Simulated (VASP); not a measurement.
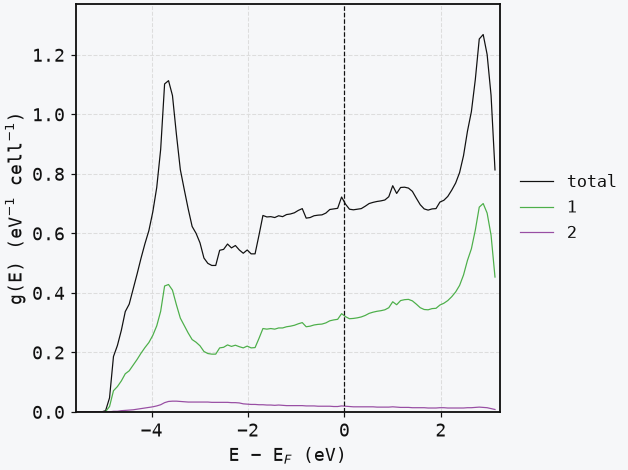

Density of states. Energies are counted from the Fermi level. The partial curves are projected inside the PAW spheres; the rest of the total lies in parts that aren't drawn and between the spheres.

System: bcc Bi, space group Im-3m (No. 229), 1 atom in the primitive cell; cubic a = 3.985 Å.

VASP 6.6.1; PBEsol, VASP PAW PBE potentials, release 64 (Bi_d), no spin polarisation, no spin-orbit coupling, 9×9×9 k mesh in the self-consistent step, 520 eV cutoff, Methfessel-Paxton smearing of 0.05 eV.

The numbered curves are projections. Which is which? The candidates: Bi p, Bi s.

Answer. 1 is Bi p; 2 is Bi s.

What is the density of states at the Fermi level?

Answer. It is a metal. The density of states at the Fermi level is about 0.69 per eV and cell (mean within 0.25 eV).

The density of states was taken on a 14×14×14 mesh with the tetrahedron method. The PAW data sets were made with another functional. Spin-orbit coupling is left out, which matters for Bi. This isn't the form of Bi at room conditions, which is rhombohedral. The cell was derived from a database entry in an earlier step, so it needn't be the measured one.

Cost: the VASP run behind this took 28 s of wall time on one MPI rank of Intel Xeon Platinum 8488C (Sapphire Rapids). Command: `mpirun -np 1 vasp_std > vasp.out`. The host was shared, so the time is rough.
